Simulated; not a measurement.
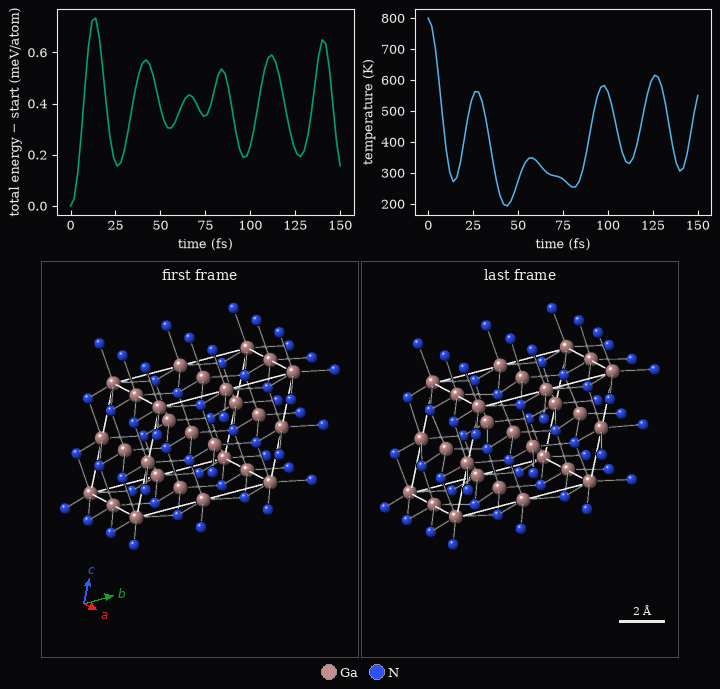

Molecular dynamics of a 16-atom cell of GaN (set up in F-43m), 150 fs long. Style: ball-and-stick. Shown: the reduced simulation cell, slightly off an axis. Bonds to atoms that aren't drawn are left out. Lengths and directions refer to the drawn axes.

Level of theory: DFT PBE, scalar-relativistic, plane waves, PAW. Settings: plane-wave cutoff 420 eV; k-point mesh 2 × 2 × 2; Fermi-Dirac smearing 0.0689 eV; volume 1.02 times that of the reference cell; constant energy (NVE); velocities drawn for 800 K; time step 2 fs.

### How well is the energy conserved, and can the run be trusted?

The total energy stays between 0 and 0.73 meV per atom of its start. A straight-line fit has a slope that amounts to +0.026 meV per atom over 150 fs (under 0.1 % of the mean kinetic energy), and the ripple about it is 1.0 % of the kinetic energy's fluctuation. With a drift under 2 % and a ripple under 7 %, the integration is accurate. The mean temperature in the second half is 432 K (standard deviation 113 K). The first frame carries almost no forces, so kinetic energy first flows into potential energy: the temperature drops from 800 to 272 K within 14 fs, and without a thermostat its mean stays below the start. The potential energy in the second half lies on average 45.0 meV per atom above the first frame. The mean pressure there is 2.7 GPa.

The run took roughly 8 core-minutes on a shared host.
